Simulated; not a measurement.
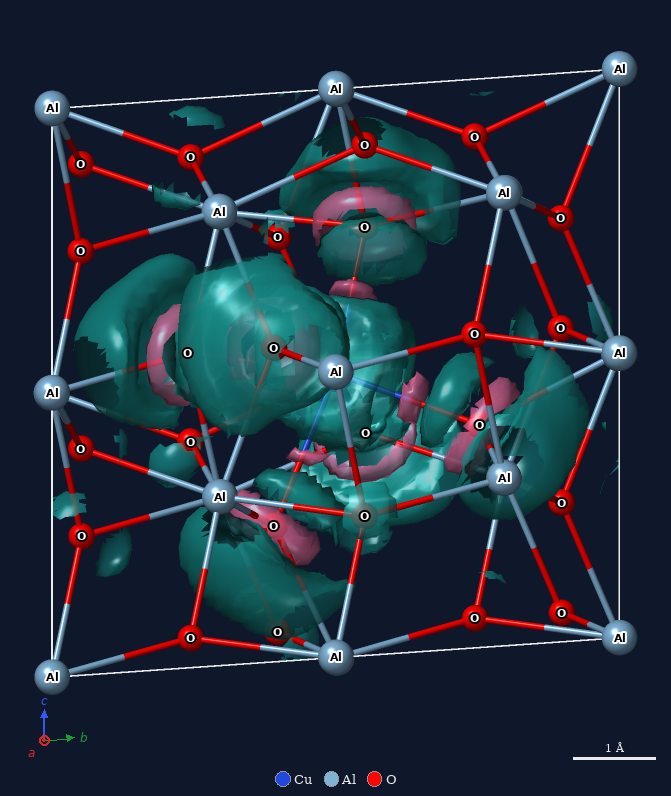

Figure. Cu on an aluminium site in Al2O3 (40-site supercell, charge −1 at the neutral defect's positions). Change of density from the neutral defect, for each electron added, positive where density is gained: teal surfaces at +0.008 and pink ones at −0.008 1/Å³, in the supercell (defect at the centre) seen along the a axis (the regions close to the nuclei are left out). Cores are masked to 0.9 Å (Cu), 0.8 Å (Al) and 0.6 Å (O).

Host space group R-3c; k mesh 3×3×3, Gaussian smearing of 0.05 eV; spin-polarised; the charge is compensated by a uniform background, with no correction for the cell's size. Periodic copies of the defect are only 7.0 Å apart, so its states may overlap. The defect started at one place with small seeded moments; other sites and spin states weren't tried.

Theory: DFT PBE, scalar-relativistic, plane waves, PAW.

In a PAW calculation such maps are meaningful between the atoms, not at the nuclei.

### Does the defect hold the charge?

The map is the change of the whole density, so it holds the host's screening as well as the carrier: about 45 % of it stands above the even share that like atoms far from the site hold, and about 55 % lies on the seven atoms within 2.1 Å of the site, out of 40. The largest shares are on the Cu atom at the site (15 %), three O atoms 2.0 Å from the site (20 % together) and three O atoms 1.9 Å from the site (20 % together).
- Shares are sums over atomic cells sized by the Bader volumes.
- The moment goes from 2.0 to 1.0 μB.
- The moment changes by about one μB, so the electron added is of one spin; this alone doesn't say whether it belongs to the defect or to a host band.

Run times: 5.1 min (charged defect), 7.9 s (perfect supercell) and 6.4 min (neutral defect), on 4 threads of AMD EPYC 7R43 64-Core Processor (Zen 3) (shared host).
